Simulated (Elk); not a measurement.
The coordinates of a crystal:

```
Dy Ag
1.0
     3.60671    0.00000    0.00000
     0.00000    3.60671    0.00000
     0.00000    0.00000    3.60671
Dy Ag
1 1
Direct
  0.00000 0.00000 0.00000
  0.50000 0.50000 0.50000
```

Question: Interpret the file: composition, symmetry and coordination.

Answer: The compound is DyAg. The lattice is primitive cubic and the space group Pm-3m (No. 221). It belongs to the family called caesium chloride (CsCl, B2) type. The cell comprises 1 formula unit: 1 Dy, 1 Ag. Dy is linked to eight Ag in a cubic arrangement at 3.12 Å. Each Ag has eight Dy in a cubic arrangement at 3.12 Å. The bonds build a three-dimensional framework.

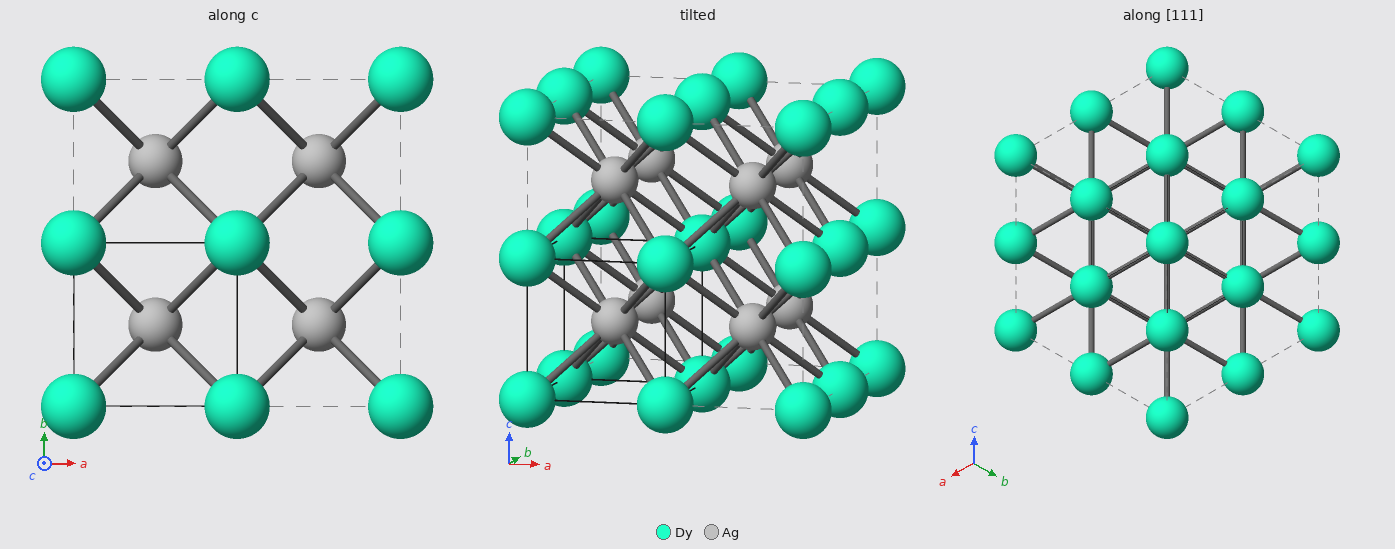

An orthographic ball-and-stick view of the structure, along the c axis, slightly off an axis and along [111]. The structure is repeated 2×2×2 times; solid lines mark one conventional unit cell. Colours: dysprosium teal, silver light grey.

It goes back to a structure listed in the Materials Project. Earlier steps of the study may have refined or changed the cell and positions. It was set up as input for a calculation with Elk.

The Elk run behind this (2 atoms in its input) was stopped at its time limit after 5.5 min of wall time on one thread (processor not recorded).
